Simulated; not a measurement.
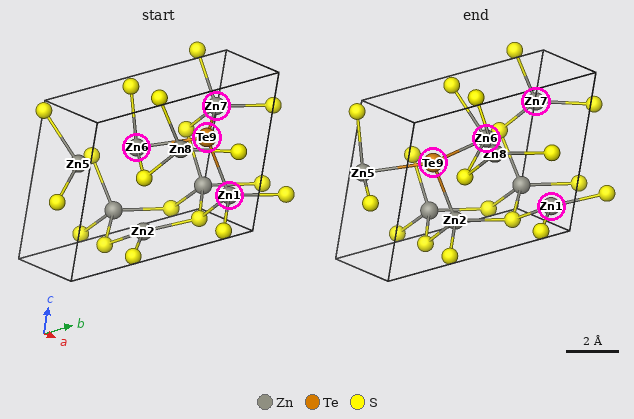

The two relaxed end points of a path for a defect cell of composition Zn8TeS6 (15 atoms in the cell). A ball-and-stick model of the reduced simulation cell (origin moved), seen slightly off an axis. The atoms that move most are ringed. Lengths and directions refer to the drawn axes. Bonds to atoms that aren't drawn are left out.

Method: DFT PBE, scalar-relativistic, plane waves, PAW.

Input
```yaml
crystal:
  lattice:
    - [0.0, 5.4423087484, -5.4423087484]
    - [5.4423087484, 5.4423087484, 0.0]
    - [5.4423087484, 0.0, -5.4423087484]
  atoms:
    - { symbol: Zn, position: [0.5050477322, 0.4918042242, 0.0113438194] }
    - { symbol: Zn, position: [0.5110775376, 0.0284823881, -0.0680423137] }
    - { symbol: Zn, position: [1.001545659, 0.4948397759, 0.001545659] }
    - { symbol: Zn, position: [1.001545659, 0.0020689062, 0.001545659] }
    - { symbol: Zn, position: [0.4953836327, 0.5939941218, 0.4953836327] }
    - { symbol: Zn, position: [0.4953836327, -0.0847613873, 0.4953836327] }
    - { symbol: Zn, position: [1.0113438194, 0.4918042242, 0.5050477322] }
    - { symbol: Zn, position: [0.9319576863, 0.0284823881, 0.5110775376] }
    - { symbol: Te, position: [0.4124882199, 0.3375117801, 0.4124882199] }
    - { symbol: S, position: [0.8804791826, 0.3833748807, 0.3734884597] }
    - { symbol: S, position: [0.8804791826, 0.862657477, 0.3734884597] }
    - { symbol: S, position: [0.3734884597, 0.3833748807, 0.8804791826] }
    - { symbol: S, position: [0.3734884597, 0.862657477, 0.8804791826] }
    - { symbol: S, position: [0.8772440284, 0.3727559716, 0.8772440284] }
    - { symbol: S, position: [0.8740471082, 0.8759528918, 0.8740471082] }
basis:
  ecutwfc: 420
  xc_grid: 2
kpoints:
  mp_grid: { grid: [2, 2, 2], shift: [0.0, 0.0, 0.0] }
hamiltonian:
  xc: pbe
scf:
  occupations: { method: gaussian, width: 0.02 }
output:
  forces: true
neb:
  images: 5
  f_tol: 0.05
  max_iterations: 70
  order_check: false
  final_atoms:
    - { symbol: Zn, position: [0.5110774151, 0.5284824298, -0.0680422747] }
    - { symbol: Zn, position: [0.5050478856, -0.0081958473, 0.011343809] }
    - { symbol: Zn, position: [1.0015455939, 0.5020688478, 0.0015455939] }
    - { symbol: Zn, position: [1.0015455939, -0.0051600356, 0.0015455939] }
    - { symbol: Zn, position: [0.4953837721, 0.4152384966, 0.4953837721] }
    - { symbol: Zn, position: [0.4953837721, 0.0939939592, 0.4953837721] }
    - { symbol: Zn, position: [0.9319577253, 0.5284824298, 0.5110774151] }
    - { symbol: Zn, position: [1.011343809, -0.0081958473, 0.5050478856] }
    - { symbol: Te, position: [0.4124881341, -0.1624881341, 0.4124881341] }
    - { symbol: S, position: [0.8804792538, 0.362657359, 0.3734883303] }
    - { symbol: S, position: [0.8804792538, 0.8833750569, 0.3734883303] }
    - { symbol: S, position: [0.3734883303, 0.362657359, 0.8804792538] }
    - { symbol: S, position: [0.3734883303, 0.8833750569, 0.8804792538] }
    - { symbol: S, position: [0.8740470928, 0.3759529072, 0.8740470928] }
    - { symbol: S, position: [0.8772440377, 0.8727559623, 0.8772440377] }
```

Run as
```bash
dft run input.yaml --threads 4 --pin off --max-ram 8192MiB --backend cpu --events-out ev --progress --plain --runs-dir out
```

### Predict the minimum-energy path and its barrier.

The barrier is about 1.40 eV in both directions, with image 3 at the top; the ends have the same energy. The Te atom travels furthest, 3.85 Å from end to end, along −b, on a path that bends up to 0.75 Å away from the straight line. At the highest image its nearest neighbour (Zn) is 2.52 Å away, against 2.54 Å at the start, and the surrounding atoms stand up to 0.91 Å off the mean of their end positions. The band converged in 25 iterations, with a climbing image at the top.

Energies of the converged images:

| image | path (Å) | E (eV) |
| --- | --- | --- |
| 0 | 0.00 | 0.000 |
| 1 | 1.81 | 0.472 |
| 2 | 3.61 | 0.624 |
| 3 | 5.42 | 1.402 |
| 4 | 7.22 | 0.654 |
| 5 | 9.01 | 0.569 |
| 6 | 10.80 | 0.000 |

The geometry at the top of the path:

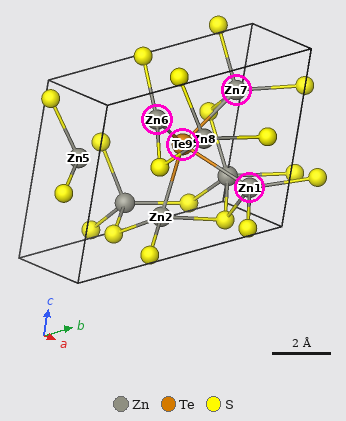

Limits of the set-up: the k-point mesh may be coarse for a cell with partly filled bands; the periodic images lie only 7.7 Å apart, so the values are limited by the cell's size.

Run time: a run of the PBE path search behind this (15 atoms in its input) took 8.7 min on 4 threads of Intel Xeon Platinum 8488C (Sapphire Rapids), with a peak memory of 2.1 GiB. The host was shared with other jobs. The program was a development build.
